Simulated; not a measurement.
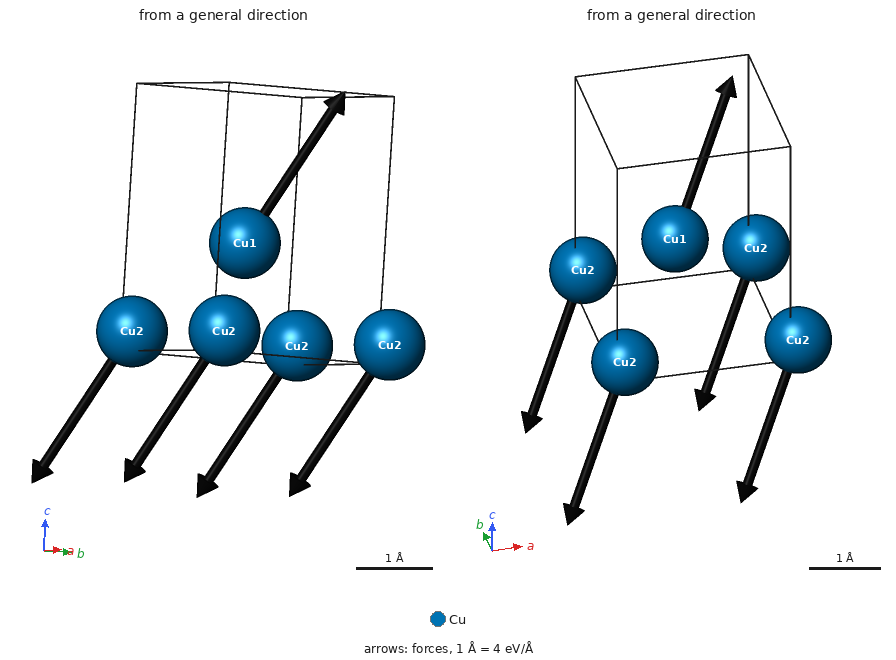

Drawn in the spheres-only manner and seen from two general directions. Thin lines show the simulation cell, with boundary atoms drawn in all their periodic places. The arrows are the computed forces on the atoms.

System: Cu. Run with an electronic-structure code, DFT PBEsol, scalar-relativistic, plane waves, PAW and these settings: a plane-wave cutoff of 420 eV, a 14×14×10 grid in reciprocal space, Gaussian smearing of 0.15 eV, no spin polarisation.

Question: Judging by the arrows, is the geometry relaxed?

Answer: No. The atoms still feel forces of up to about 8.1 eV/Å, far above a usual threshold of 0.01 to 0.03 eV/Å.

Question: Find the atom with the largest force.

Answer: Cu1 and Cu2, about 8.1 eV/Å.

The structure was taken from a structure as deposited in the Crystallography Open Database. The cell was then strained or its atoms displaced on purpose. It went into a calculation with the program.

The PBEsol single point behind this (2 atoms in its input) needed 13 s (wall time) on one thread of Intel Xeon Platinum 8559C (Emerald Rapids), with a peak memory of 0.71 GiB. The host was shared, so the time is rough. The program was a development build.
